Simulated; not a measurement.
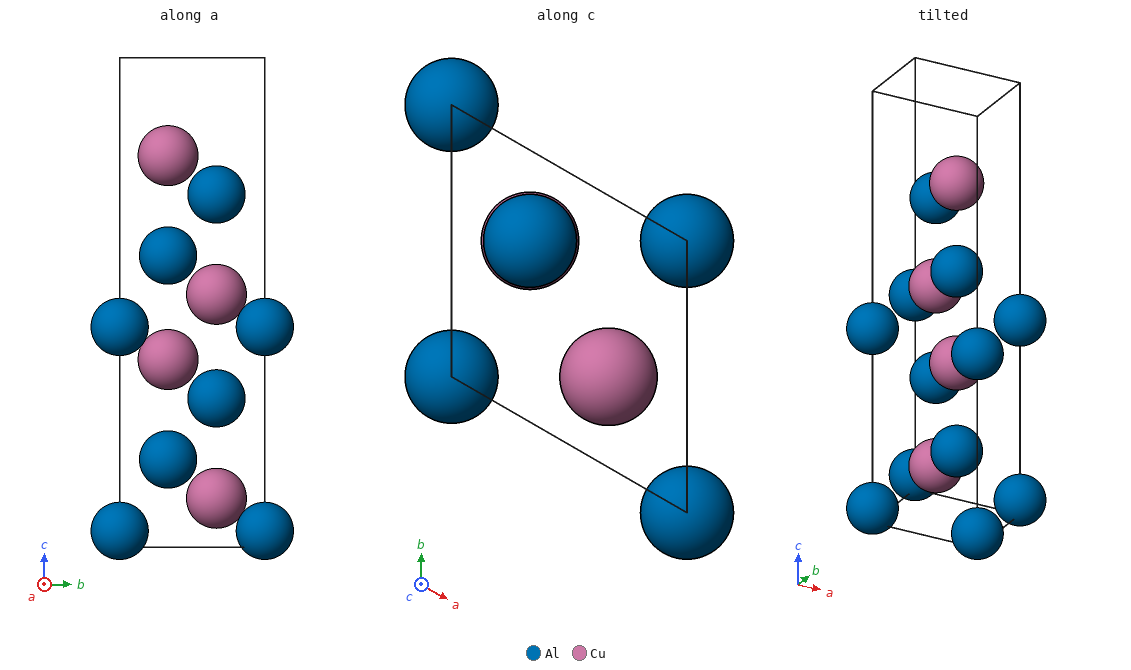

The figure gives a spheres-only picture of the atoms, viewed along the a axis, along the c axis and slightly off an axis. The frame is the conventional unit cell; atoms at its boundary are shown with their periodic copies.

- The solid is Al3Cu2.
- The structure has P3m1 (No. 156) symmetry and a primitive hexagonal lattice.
- One cell contains 6 Al, 4 Cu, 10 atoms in all.

Provenance: a structure listed in the Materials Project. The crystal was then opened or pressed together across a cut. It was run through an electronic-structure code as a DFT input.

At this level of theory the cell isn't at rest (forces up to 1.0 eV/Å), so its distances can differ from those at equilibrium, the more so the softer the solid.

The r2SCAN single point behind this (10 atoms in its input) took 4.4 min of wall time on 2 threads of Intel Xeon at 2.5 GHz (Skylake/Cascade Lake), with a peak memory of 1.2 GiB. The host was shared with other jobs. The program was a development build.
